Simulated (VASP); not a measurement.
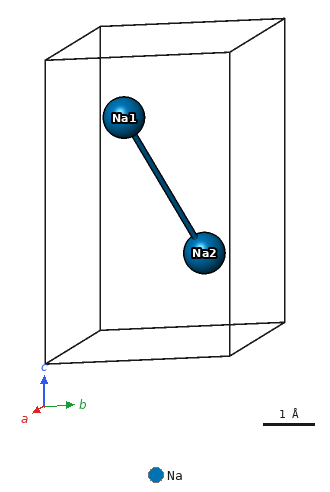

The structure (ball-and-stick view of the cell of the calculation, seen slightly off an axis; atoms are numbered from 1 in the order of the input). Near neighbours in the crystal (not all of them lie inside the picture): Na has 12 Na at 3.72 to 3.82 Å.

# Na: a changed input and its effect

System: Na (P-1, 2 atoms in the cell).
Method of the first run: Kohn-Sham DFT of a periodic cell, PBE, VASP PAW PBE potentials, recommended, no spin polarisation (VASP 6.6.1).

The structure derives from an entry of the Crystallography Open Database. 

**INCAR, the first run**
```
SYSTEM = Na
PREC     = Accurate       ! precision mode
ENCUT    = 900            ! plane-wave cutoff, eV
EDIFF    = 1E-8           ! SCF threshold, eV
ISMEAR   = 0              ! smearing method
SIGMA    = 0.05           ! smearing width, eV
LREAL    = .FALSE.        ! projectors in reciprocal space
LASPH    = .TRUE.         ! aspherical terms in the spheres
NELM     = 100            ! most SCF steps
ALGO     = Normal         ! electronic algorithm
ISIF     = 2              ! what is computed and relaxed
LWAVE    = .FALSE.        ! write WAVECAR
LCHARG   = .FALSE.        ! write CHGCAR
GGA      = PE             ! functional
NBANDS   = 14             ! bands
ADDGRID  = .FALSE.
```

**KPOINTS, the first run**
```
regular mesh
0
G
  14 14 8
  0 0 0
```

**POSCAR, the first run**
```
Na
1.0
    3.7670000000      0.0000000000      0.0000000000
   -1.8835000000      3.2623176961      0.0000000000
    0.0000000000      0.0000000000      6.1540000000
Na
2
Direct
    0.6607270000      0.3253030000      0.7651560000
    0.3322080000      0.6634530000      0.2738460000
```

Command:
```bash
cat potpaw_PBE.64/Na_pv/POTCAR > POTCAR
mpirun -np 1 vasp_std > vasp.out
```

Hardware: 1 thread of Intel Xeon (Sapphire Rapids), 176 GiB of memory available, shared host.

**OSZICAR and lines of OUTCAR (the first run)**
```
N       E                     dE             d eps       ncg     rms          rms(c)
DAV:   1     0.117230098339E+03    0.11723E+03   -0.94479E+03 22064   0.139E+03
DAV:   2     0.193738591381E+01   -0.11529E+03   -0.11379E+03 22592   0.341E+02
DAV:   3    -0.255549757572E+01   -0.44929E+01   -0.44877E+01 27914   0.714E+01
DAV:   4    -0.262323107065E+01   -0.67733E-01   -0.67730E-01 24344   0.967E+00
DAV:   5    -0.262480080182E+01   -0.15697E-02   -0.15697E-02 28262   0.151E+00    0.286E-01
DAV:   6    -0.262383786080E+01    0.96294E-03   -0.12976E-03 27080   0.426E-01    0.191E-01
DAV:   7    -0.262318955055E+01    0.64831E-03   -0.21894E-03 30576   0.478E-01    0.260E-02
DAV:   8    -0.262316888888E+01    0.20662E-04   -0.21404E-04 27188   0.219E-01    0.651E-03
DAV:   9    -0.262316730416E+01    0.15847E-05   -0.10408E-05 27584   0.538E-02    0.173E-03
DAV:  10    -0.262316756770E+01   -0.26354E-06   -0.63457E-07 25766   0.848E-03    0.699E-04
DAV:  11    -0.262316766383E+01   -0.96131E-07   -0.60392E-08 24608   0.228E-03    0.102E-04
DAV:  12    -0.262316765634E+01    0.74913E-08   -0.59190E-10 15598   0.331E-04
   1 F= -.26231677E+01 E0= -.26225209E+01  d E =-.129359E-02
[... from OUTCAR:]
  free energy    TOTEN  =        -2.62316766 eV
  energy without entropy =       -2.62187407  energy(sigma->0) =       -2.62252086
 E-fermi :   0.2534     XC(G=0):  -6.4493     alpha+bet : -4.6133
  free  energy   TOTEN  =        -2.6231676563 eV
  energy  without entropy=       -2.6218740680  energy(sigma->0) =       -2.62252086
```

The input of the second run differs as follows (lines with − go, lines with + come):
```diff
-ENCUT    = 900            ! plane-wave cutoff, eV
-EDIFF    = 1E-8           ! SCF threshold, eV
+ENCUT    = 340            ! plane-wave cutoff, eV
+EDIFF    = 1E-6           ! SCF threshold, eV
-SIGMA    = 0.05           ! smearing width, eV
+SIGMA    = 0.2            ! smearing width, eV
-  14 14 8
+  3 3 2
```

How does the second run compare with the first run?

The energy of the second run (smearing taken to zero) is 40.6 meV per atom lower, the joint effect of these numerical settings. The largest force goes from 0.033 to 0.010 eV/Å. The SCF takes 10 iterations against 12. The irreducible k-points go from 788 to 10. The plane waves at Γ go from 4660.0 to 1099.0. On the same kind of shared host the second run took about 0.0044 times as long.

**OSZICAR and lines of OUTCAR (the second run)**
```
N       E                     dE             d eps       ncg     rms          rms(c)
DAV:   1     0.852043145124E+02    0.85204E+02   -0.64213E+03   296   0.738E+02
DAV:   2     0.559584265008E+00   -0.84645E+02   -0.84020E+02   292   0.239E+02
DAV:   3    -0.269569150172E+01   -0.32553E+01   -0.32533E+01   334   0.553E+01
DAV:   4    -0.273526534142E+01   -0.39574E-01   -0.39569E-01   352   0.644E+00
DAV:   5    -0.273606558460E+01   -0.80024E-03   -0.80023E-03   328   0.940E-01    0.322E-01
DAV:   6    -0.273386230501E+01    0.22033E-02   -0.32499E-03   352   0.370E-01    0.200E-01
DAV:   7    -0.273360690667E+01    0.25540E-03   -0.57967E-04   396   0.217E-01    0.103E-01
DAV:   8    -0.273350801468E+01    0.98892E-04   -0.30796E-04   384   0.162E-01    0.680E-03
DAV:   9    -0.273350932715E+01   -0.13125E-05   -0.58382E-06   334   0.332E-02    0.323E-03
DAV:  10    -0.273351005232E+01   -0.72517E-06   -0.53917E-07   242   0.717E-03
   1 F= -.27335101E+01 E0= -.27037826E+01  d E =-.594550E-01
[... from OUTCAR:]
  free energy    TOTEN  =        -2.73351005 eV
  energy without entropy =       -2.67405505  energy(sigma->0) =       -2.70378255
 E-fermi :  -0.2828     XC(G=0):  -6.4505     alpha+bet : -4.6133
  free  energy   TOTEN  =        -2.7335100523 eV
  energy  without entropy=       -2.6740550485  energy(sigma->0) =       -2.70378255
```

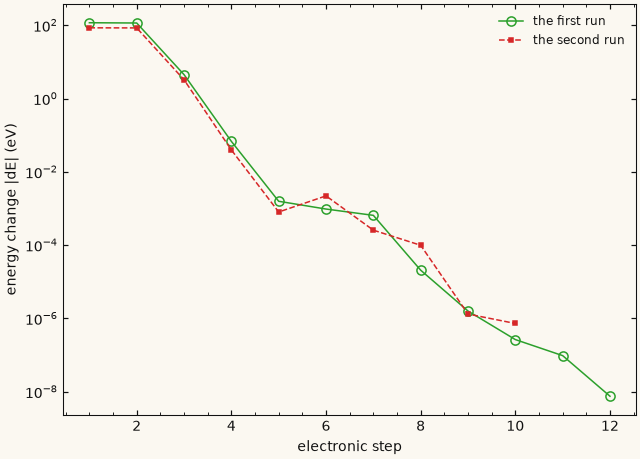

Convergence of the two runs: energy change |dE| against the electronic step. The first run takes 12 steps in all, and the second run takes 10.

**The two runs side by side**

| quantity | the first run | the second run |
| --- | --- | --- |
| outcome | converged | converged |
| free energy per atom (eV) | −1.3116 | −1.3668 |
| energy per atom, smearing taken to zero (eV) | −1.3113 | −1.3519 |
| gap on the mesh (eV) | 0.00 | 0.00 |
| pressure (GPa) | −0.14 | −0.28 |
| largest force (eV/Å) | 0.033 | 0.010 |
| SCF iterations | 12 | 10 |
| irreducible k-points | 788 | 10 |
| plane waves at Γ | 4660 | 1099 |

For the second run: The settings depart from the standard set-up of this series, which can bear on the numbers.

Of two timed runs behind this (PBE single point; inputs of 2 atoms), the shorter took 3.9 s of wall time and the longer 15 min, on one MPI rank of Intel Xeon Platinum 8488C (Sapphire Rapids). The machines were shared with other jobs, which can slow a run.
